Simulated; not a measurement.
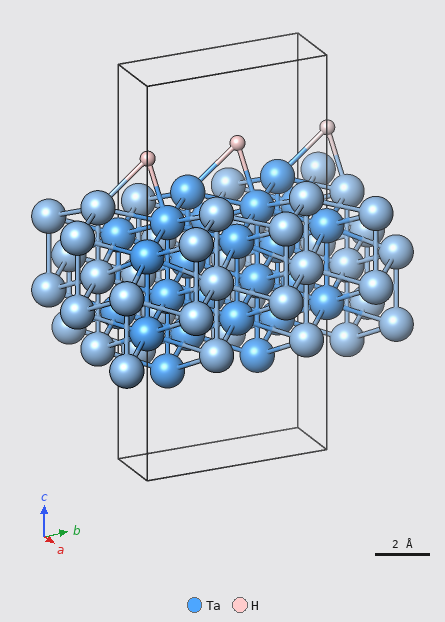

*The input geometry (ball-and-stick view of the 1 × 2 repeat of the cell, with the vacuum cut short, seen slightly off an axis; neighbours outside the cell are drawn fainter). An atom can appear more than once, as a periodic image.*

## Run report: Ta$_{8}$H, single-point calculation

Ta$_{8}$H (slab, 9 atoms in the cell), computed with DFT PBE+D3(BJ), scalar-relativistic, plane waves, PAW, no spin polarisation.

The structure derives from an entry of the Crystallography Open Database. It belongs to a series of runs on one base structure; here: H lifted by +0.70 A from its best place.

Log:
```
Engine: dft, x86_64-unknown-linux-gnu
Pseudopotentials: kind: paw
Pseudopotential: Ta, paw, valence charge 13, recommended cutoff 420 eV (normal), Ta.paw
Pseudopotential: H, paw, valence charge 1, recommended cutoff 420 eV (normal), H.paw
Functional definition: PBE
  parameter kappa = 0.804
  parameter beta = 0.06672455060314922
  exchange = pbe_x(kappa = kappa, mu = beta*pi^2/3)
  correlation = pbe_c(beta = beta)
Crystal: 9 atoms, lattice volume = 479.183 Å³
Basis set: ecut = 420 eV, 9427 PW (Γ), exchange–correlation on 64×64×360 points (8 copies of the dense FFT grid, shifted against one another)
Bands: 63, of which v1, the nominal top of the filled ones, is band 53 counted from 1 (52 counted from 0)
Symmetry: 1 space group operations
Space group: P1 (ITA 1), of the structure as read, at distance tolerance 7.8e-5 Å
k-points: 20 of 36 (time reversal used)
Non-local potential: Ta, projectors of the file, l = 0: 3, l = 1: 2, l = 2: 2, l = 3: 1
Non-local potential: H, projectors of the file, l = 0: 2, l = 1: 1
PAW form: soft (Blöchl's): semilocal exchange-correlation on the pseudo side does not see the compensation charge
PAW one-centre angular grid: Ta, 590 points (default); XC on 64 Gauss nodes
PAW one-centre angular grid: H, 110 points (default); XC on 64 Gauss nodes
Initial density: superposition of atomic densities (neutral atoms: chi_scale 0, normalization atom), corrected by the library's trained network
Initial wavefunctions: pseudopotential atomic-orbital guess
Functional: x = pbe(κ = 0.804, μ = 0.2195149727645171), c = pbe(β = 0.06672455060314922)
SCF iter   1: F=—  HF=-79470.409560 eV  |F-HF|=—  |Δ(HF+E_count)|=         —  Δρ=4.67e-3  dr2=3.98e-1  ethr=1.77e-3  p=-0.099 e·Å  D=-3.74e-2 V/Å  ΔV_dip=0.96 eV  dr2_dipole=1.69e-1  V_vac-E_F(+/−)=4.93/3.97 eV  ⟨swp⟩=11.1  Hψ=6536  notcnv=0
efield: sawtooth ramp at fractional position 0.9688 (placed from the atoms, in the widest stretch of the axis that holds none; the zero of the levels goes with the place), width 0.0400; the density the first Hamiltonian is built on has a dipole p = -0.099 e·Å; the dipole correction subtracts the counter field D = -3.74e-2 V/Å, which shifts the + side's vacuum level by +0.96 eV against the − side's; the planar-averaged density in the ramp window peaks in size at 1.5e-5 e/Å³
preconditioner: auto → LDOS  [metal: Δε(μ)=0.031 eV  Ē_g=3.492 eV  σ=0.100 eV  W_gap=0.17  n_scr=82 (ndim 8)  ℏωp=10.9 eV  f_vac=0.596  D(μ)=10.82/eV (n_scr^D=82)  β→1.0]
SCF iter   2: F=—  HF=-79470.372985 eV  |F-HF|=—  |Δ(HF+E_count)|=   3.66e-2  Δρ=1.66e-3  dr2=5.20e-2  ethr=3.79e-4  p=-0.182 e·Å  D=-6.85e-2 V/Å  ΔV_dip=1.76 eV  dr2_dipole=1.73e-2  V_vac-E_F(+/−)=5.12/3.37 eV  ⟨swp⟩=3.0  Hψ=2011  notcnv=0  defer=32
SCF iter   3: F=—  HF=-79470.372984 eV  |F-HF|=—  |Δ(HF+E_count)|=   1.56e-6  Δρ=5.40e-4  dr2=4.38e-3  ethr=4.95e-5  p=-0.170 e·Å  D=-6.40e-2 V/Å  ΔV_dip=1.64 eV  dr2_dipole=2.88e-4  V_vac-E_F(+/−)=5.08/3.44 eV  ⟨swp⟩=2.0  Hψ=1621  notcnv=0  defer=32
SCF iter   4: F=—  HF=-79470.372736 eV  |F-HF|=—  |Δ(HF+E_count)|=   2.48e-4  Δρ=2.08e-4  dr2=8.91e-4  ethr=4.17e-6  p=-0.176 e·Å  D=-6.65e-2 V/Å  ΔV_dip=1.70 eV  dr2_dipole=1.43e-4  V_vac-E_F(+/−)=5.08/3.37 eV  ⟨swp⟩=2.5  Hψ=1922  notcnv=0  defer=32
SCF iter   5: F=—  HF=-79470.372741 eV  |F-HF|=—  |Δ(HF+E_count)|=   5.37e-6  Δρ=8.72e-5  dr2=1.08e-4  ethr=8.49e-7  p=-0.178 e·Å  D=-6.71e-2 V/Å  ΔV_dip=1.72 eV  dr2_dipole=1.09e-5  V_vac-E_F(+/−)=5.08/3.36 eV  ⟨swp⟩=2.1  Hψ=1675  notcnv=0  defer=32
SCF iter   6: F=—  HF=-79470.372746 eV  |F-HF|=—  |Δ(HF+E_count)|=   5.08e-6  Δρ=2.05e-5  dr2=5.54e-6  ethr=1.03e-7  p=-0.179 e·Å  D=-6.74e-2 V/Å  ΔV_dip=1.73 eV  dr2_dipole=2.81e-8  V_vac-E_F(+/−)=5.08/3.35 eV  ⟨swp⟩=2.1  Hψ=1680  notcnv=0  defer=32
SCF iter   7: F=—  HF=-79470.372968 eV  |F-HF|=—  |Δ(HF+E_count)|=   2.22e-4  Δρ=8.27e-6  dr2=9.71e-7  ethr=5.28e-9  p=-0.179 e·Å  D=-6.76e-2 V/Å  ΔV_dip=1.73 eV  dr2_dipole=8.69e-9  V_vac-E_F(+/−)=5.08/3.34 eV  ⟨swp⟩=2.8  Hψ=2289  notcnv=0  defer=28
SCF iter   8: F=-79470.372968 eV  HF=-79470.372968 eV  |F-HF|=9.39e-8  |Δ(HF+E_count)|=   5.37e-7  Δρ=2.92e-6  dr2=7.55e-8  ethr=9.52e-11  p=-0.179 e·Å  D=-6.76e-2 V/Å  ΔV_dip=1.73 eV  dr2_dipole=7.43e-10  V_vac-E_F(+/−)=5.08/3.34 eV  ⟨swp⟩=23.1  Hψ=12286  notcnv=0
SCF 1 converged in 8 iterations: F = -79470.372968 eV  dr2 = 7.55e-8
  greatest PAW one-centre occupation: 1.000 electrons in one spin orbital (limit 2), on the Ta atom at site 1 (counted from 0), in its partial waves of l = 0
```

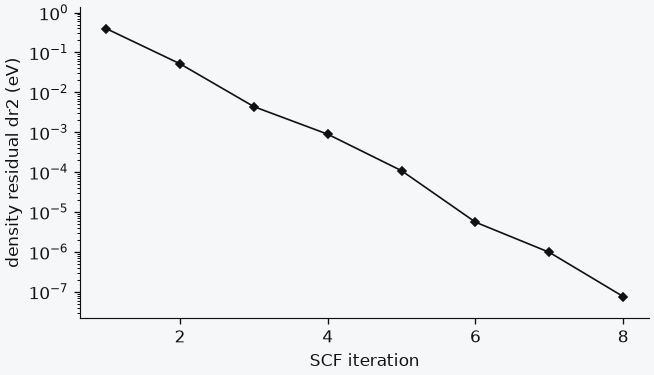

*Convergence of the self-consistent field: density residual dr2 against the SCF iteration.*

The residual falls at every step.

```
WARN: The output density's exchange-correlation potential varies sharply where the density is thin. Do not read a vacuum level from v_tot or v_xc, or from such a field of the output density. On a cell that repeats whose density bears no net charge and no dipole along the vacuum's axis use v_es (v_loc + v_h of the components); under efield.dipole_correction with no amplitude use v_es + v_field, which holds any external_charges[].barrier, or the levels of the report's work_function block, which leave it out; under a non-zero efield.amplitude the vacuum is tilted and has no level; on a cell that repeats and bears such a dipole with no correction it is tilted too, and efield.dipole_correction with no amplitude gives each side of its ramp a level where efield: is served; in a cell that repeats whose density bears a net charge (total_charge, or a fill off its count) it is curved and has none; of a slab under crystal.periodic whose density bears no net charge use v_es, which has a level on each side, short of where the two are joined; of another it falls or rises all the way out and has none; of a slab beside external_charges read slab_vacuum_level instead, which it has where they leave it neutral. The grid or the basis barely resolves most such structure, and the values can differ between equally converged runs; as a rule a tighter scf.convergence.dr2_threshold does not remove it. Where the density itself ripples (under the LDA too) a higher basis.ecutwfc lessens it. The files hold the spikes' plane waves up to the density's cutoff. Files: v_tot_of_output_density and the like, and their columns of v_z.tsv (output.write_potential); v_xc_of_output_density and the like, and their columns of v_comp_z.tsv (output.write_potential_components). Measured: with its Gaussian average of σ = 0.25 Å subtracted twice, the exchange-correlation potential is over 0.1 eV at 22 of the grid points where the equally averaged density (valence and model cores) is under 1e-3 e/Å³, and 0.174 eV at the most among them, at an averaged density of 1.0e-3 e/Å³. The input density's (outcome.potential() and, of a run that writes arrays, v_tot and v_xc) is over 0.1 eV, so measured, at 481 points of its own thin density, 0.174 eV at the most. See output.write_potential in the manual, Limitations
SCF converged after 8 iterations
Free energy (F): -79470.372968 eV
Harris-Foulkes:  -79470.372968 eV  (|F-HF|=9.39e-8)
Internal energy: -79470.315358 eV  (E = F + TS)
E sigma→0 (E₀):  -79470.344163 eV
Entropy (-TS):   -0.057610 eV (-6.401 meV/atom)
Fermi energy:    2.795781 eV
Dipole field:    D = -0.067600 V/Å  (p = -0.179014 e·Å, saw-weighted, corrected)
Work function:   Φ+ = 5.0768 eV   Φ− = 3.3437 eV
Levels:          The Fermi level and band energies are counted from a zero that moves with the ramp; work functions are not
--- Per-component energies (eV) ---
  E_band       = -2489.202291
  E_kinetic    = 2929.491383
  E_local      = -117554.462863  (includes V_loc(G=0)·N_el)
  E_nonlocal   = 123.339045
  E_hartree    = 57276.535116
  E_xc         = -1748.048838
  E_vxc        = -1632.487439  (∫ρ·V_xc dr)
  E_paw        = -67173.066760  (= ΣΔE_a)
  E_vpaw       = -903.143409  (= ΣTr[D̂ρ^β])
  E_aug_tail   = 0.000257  (compensation charges beyond the density's cutoff)
  E_efield     = 0.006051  (sawtooth field / dipole correction)
  E_vefield    = -5.004057  (∫n·V_field dr)
  E_ewald      = 46679.523508
  E_disp       = -3.632257  (pairwise vdW)
  E_smearing   = -0.057610  (= −TS)
  E_closure    = 0.000000  (closes the sum)
  Σ components = -79470.372968   (vs F -79470.372968, Δ=0.00e0)
--- Forces (eV/Å), atoms counted from 1 ---
  atom   1  Ta     0.01129238     0.00572820     1.87225801
  atom   2  Ta    -0.00965686    -0.02525922    -0.16219564
  atom   3  Ta     0.01197383     0.06198123    -1.18736794
  atom   4  Ta     0.03006952     0.01188787    -0.96881730
  atom   5  Ta     0.00506049     0.01901771     0.11815888
  atom   6  Ta    -0.02396002    -0.07893622    -0.38161316
  atom   7  Ta    -0.24696488    -0.55964044     1.42102191
  atom   8  Ta    -0.08935114     0.58987797     1.16979251
  atom   9  H      0.31153229    -0.02465611    -1.88133068
  max |Σ_I F_I| component: 9.34e-5 eV/Å
--- Stress (GPa, compression-positive) ---
       -1.966842       0.084755       0.183716
        0.084755      -2.287028       0.064403
        0.183716       0.064403      -2.103841
  P = ⅓ Tr σ = -2.1192 GPa (-21.192 kbar)
--- Band table (eV; the first three rows and the last of 20) ---
  k-point 0: bands = ["-65.0592", "-64.8700", "-64.5334", "-64.4917", "-64.2137", "-64.2119", "-64.1138", "-64.0191", "-31.7660", "-31.7057", "-31.5530", "-31.5479", "-31.4944", "-31.4908", "-31.2536", "-31.2514", "-31.2158", "-31.2135", "-31.2050", "-31.0228", "-30.9500", "-30.9210", "-30.9164", "-30.8849", "-30.5970", "-30.5927", "-30.4873", "-30.4683", "-30.4666", "-30.3443", "-30.2848", "-30.2811", "-4.5781", "-2.9460", "-0.8884", "-0.7416", "-0.7403", "0.3655", "0.4613", "0.6494", "0.8591", "1.0971", "1.2381", "1.2402", "1.5082", "1.5135", "1.6137", "1.8870", "1.9213", "2.2056", "2.2154", "2.6094", "2.6150", "2.8505", "3.1840", "3.1924", "3.5676", "4.3878", "5.1667", "5.1845", "5.2751", "5.4474", "5.9791"]
  k-point 1: bands = ["-65.0588", "-64.8687", "-64.5313", "-64.4900", "-64.2157", "-64.2145", "-64.1100", "-64.0244", "-31.7745", "-31.7218", "-31.5729", "-31.5570", "-31.5502", "-31.5079", "-31.2725", "-31.2613", "-31.2286", "-31.1636", "-31.1620", "-31.0063", "-30.9488", "-30.9077", "-30.8780", "-30.8025", "-30.6064", "-30.5813", "-30.5249", "-30.4676", "-30.4650", "-30.3541", "-30.3168", "-30.2798", "-4.1822", "-2.6497", "-0.8753", "-0.5762", "-0.5151", "-0.0248", "0.1918", "0.5575", "0.6229", "0.8022", "1.1522", "1.2701", "1.4552", "1.6096", "1.7712", "1.8755", "1.9880", "2.4302", "2.4577", "2.7137", "2.7388", "2.9971", "3.2243", "3.5195", "3.7989", "4.4063", "4.9255", "5.0681", "5.0771", "5.1706", "5.9479"]
  k-point 2: bands = ["-65.0579", "-64.8661", "-64.5270", "-64.4865", "-64.2209", "-64.2183", "-64.1003", "-64.0371", "-31.7951", "-31.7554", "-31.6449", "-31.6035", "-31.5503", "-31.4785", "-31.3101", "-31.2976", "-31.2181", "-31.1539", "-31.0979", "-30.9471", "-30.9224", "-30.8847", "-30.8072", "-30.7096", "-30.6367", "-30.6067", "-30.5561", "-30.4887", "-30.4697", "-30.3888", "-30.3045", "-30.2771", "-3.1096", "-1.8948", "-0.8586", "-0.7904", "-0.3351", "-0.2397", "0.0704", "0.1143", "0.5739", "1.0320", "1.0738", "1.1984", "1.3459", "1.6459", "1.6784", "1.8424", "1.9037", "2.3627", "2.6275", "2.7856", "2.9783", "3.1631", "3.3687", "3.5247", "3.9574", "4.3807", "4.5638", "4.7859", "4.8925", "5.2297", "5.3360"]
  k-point 19: bands = ["-65.0575", "-64.8648", "-64.5249", "-64.4846", "-64.2239", "-64.2200", "-64.0936", "-64.0455", "-31.8073", "-31.7664", "-31.6770", "-31.6244", "-31.5415", "-31.4582", "-31.3091", "-31.2953", "-31.2116", "-31.1736", "-31.0712", "-30.9589", "-30.9007", "-30.8964", "-30.7747", "-30.7181", "-30.6204", "-30.5876", "-30.5444", "-30.5372", "-30.4738", "-30.3848", "-30.2907", "-30.2774", "-1.7612", "-1.6410", "-1.4058", "-1.1293", "-0.7057", "-0.0675", "0.2180", "0.4570", "0.7755", "0.8279", "1.1962", "1.3719", "1.4510", "1.5672", "1.6832", "1.9060", "1.9663", "2.1109", "2.2227", "2.3226", "2.5037", "3.1060", "3.2312", "3.5985", "3.8326", "4.3475", "4.5358", "4.6594", "5.0410", "5.3721", "5.5020"]
```

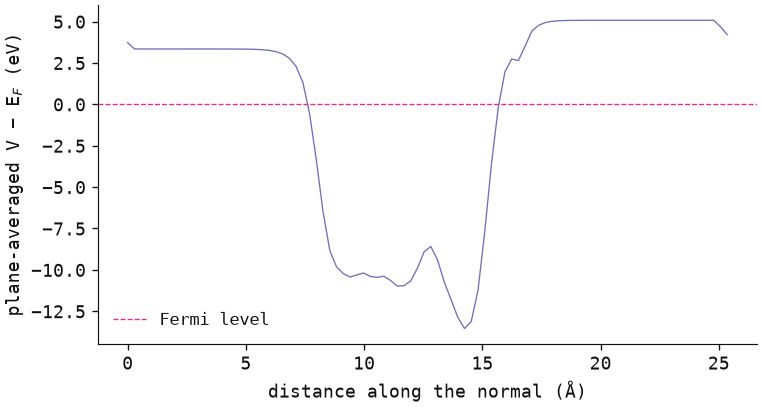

*Plane average of the electrostatic potential energy of an electron across the cell, from the Fermi level.*

The vacuum level lies 5.08 eV above the Fermi level on the upper side and 3.34 eV on the lower.

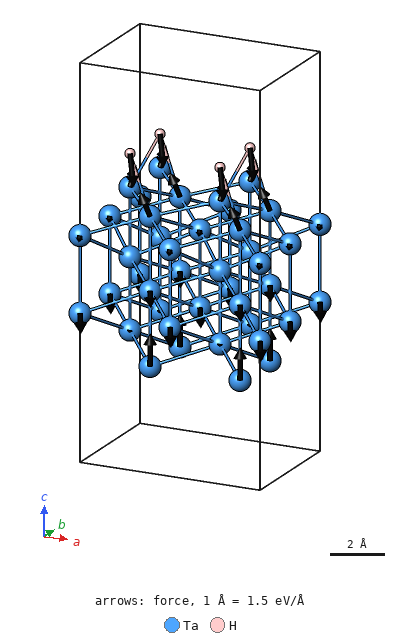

*Forces on the atoms as black arrows (ball-and-stick view of the 2 × 2 repeat of the cell, with the vacuum cut short, seen slightly off an axis); the smallest are left out.*

The largest act on H9 (1.91 eV/Å); Ta1 (1.87 eV/Å); Ta7 (1.55 eV/Å); Ta8 (1.31 eV/Å), among others. Atoms are counted from 1 in the order of the input and aren't labelled in the picture. The geometry is not a stationary point of this energy.

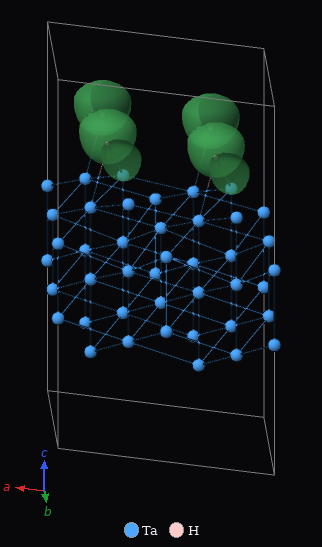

*Isosurface of the ELF at 0.9 (green), seen at an oblique angle. Core shells and regions of very low density are left out. Sticks mark near contacts.*

Values along some short contacts: Ta–H (2.52 Å): the ELF climbs to about 1 towards the hydrogen, as it does in any bond to H. Ta–Ta (2.63 Å): the ELF is about 0.40 at the midpoint (no shared electron pair). In a PAW calculation such maps are meaningful between the atoms, not at the nuclei.

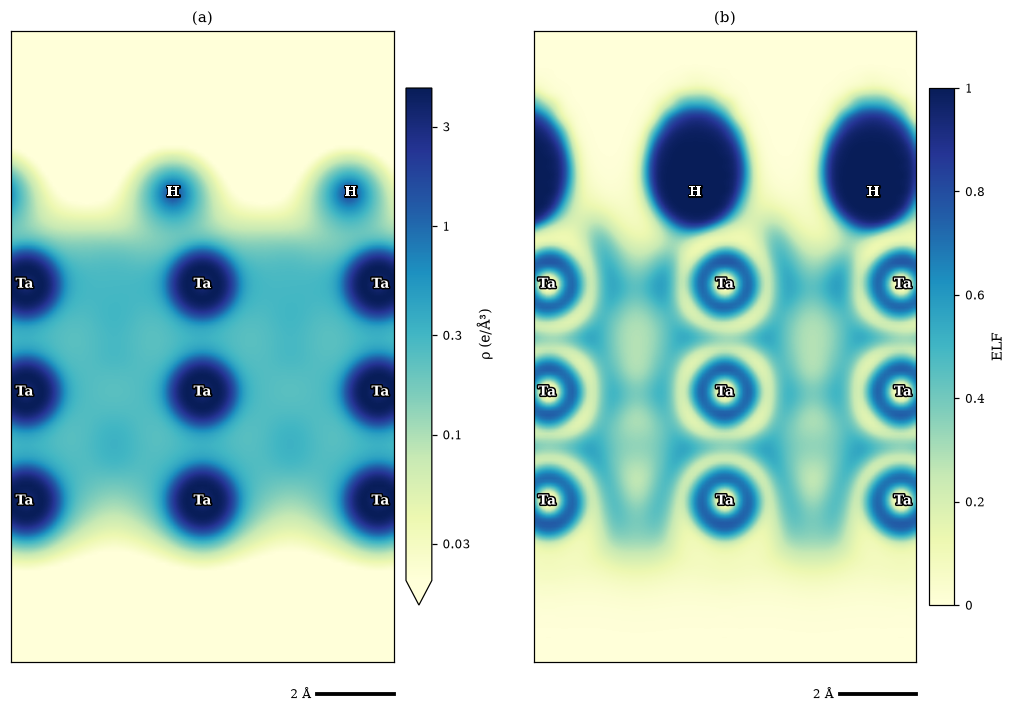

*(a) valence pseudo-density; (b) electron localisation function on the (11̄0) plane of the calculation cell, a cut from vacuum to vacuum.*

Atoms in the plane: Ta and H. Ta–H (2.52 Å): ρ at the midpoint is about 0.22 e/Å³, with its minimum of 0.19 e/Å³ about 1.5 Å from Ta; the ELF climbs to about 1 towards the hydrogen. Ta–Ta (2.81 Å): ρ at the midpoint is about 0.33 e/Å³; the ELF is about 0.30 at the midpoint; no shared electron pair. The density dies away to nearly zero in the vacuum. The strong features right at Ta lie inside the PAW spheres (semicore, d or f shells) and say nothing about bonding.

This output came from the following input.

Input:
```yaml
crystal:
  lattice:
    - [4.6456161668, 0.0, 0.0]
    - [-2.3228080834, 4.0232216167, 0.0]
    - [0.0, 0.0, 25.6379770039]
  atoms:
    - { symbol: Ta, position: [0.6666666667, 0.3333333333, 0.331539419] }
    - { symbol: Ta, position: [0.3333333333, 0.6666666667, 0.3685268315] }
    - { symbol: Ta, position: [0.0, 0.0, 0.4055142438] }
    - { symbol: Ta, position: [0.6666666667, 0.3333333333, 0.4425016562] }
    - { symbol: Ta, position: [0.3333333333, 0.6666666667, 0.4762660038] }
    - { symbol: Ta, position: [0.0, 0.0, 0.519856666] }
    - { symbol: Ta, position: [0.6666666667, 0.3333333333, 0.5522688407] }
    - { symbol: Ta, position: [0.3333333333, 0.6666666667, 0.578937064] }
    - { symbol: H, position: [0.5, 1.1666666667, 0.6459958772] }
basis:
  ecutwfc: 420
kpoints:
  mp_grid: { grid: [6, 6, 1] }
hamiltonian:
  xc: pbe
  dispersion: d3bj
scf:
  occupations: { method: gaussian, width: 0.1 }
output:
  forces: true
  stress: true
  eigenvalues: true
  write_density: true
  write_potential: true
  elf: true
  volumetric_format: npy
efield:
  axis: 3
  dipole_correction: true
  ramp_width: 0.04
```

Command:
```bash
dft run input.yaml --threads 2 --pin off --max-ram 5120MiB --backend cpu --events-out ev --progress --plain --runs-dir out
```

Results in brief:

```csv
quantity,value
outcome,converged
electrons treated,105
free energy,−79470.3730 eV
"work function, top face",5.08 eV
"work function, bottom face",3.34 eV
Fermi energy,2.796 eV
gap on the k-point mesh,none (metallic)
work function (upper face),5.08 eV
largest force (length of the vector),1.907 eV/Å
hardware,"2 threads of Intel Xeon @ 2.50GHz (Skylake/Cascade Lake), 96 GiB of memory available, shared host"
wall time,39 s (CPU time 74 s)
peak memory,0.95 GiB
```

The program warns: the exchange-correlation potential is rough where the density is thin. Spin–orbit coupling is left out, which matters for Ta.
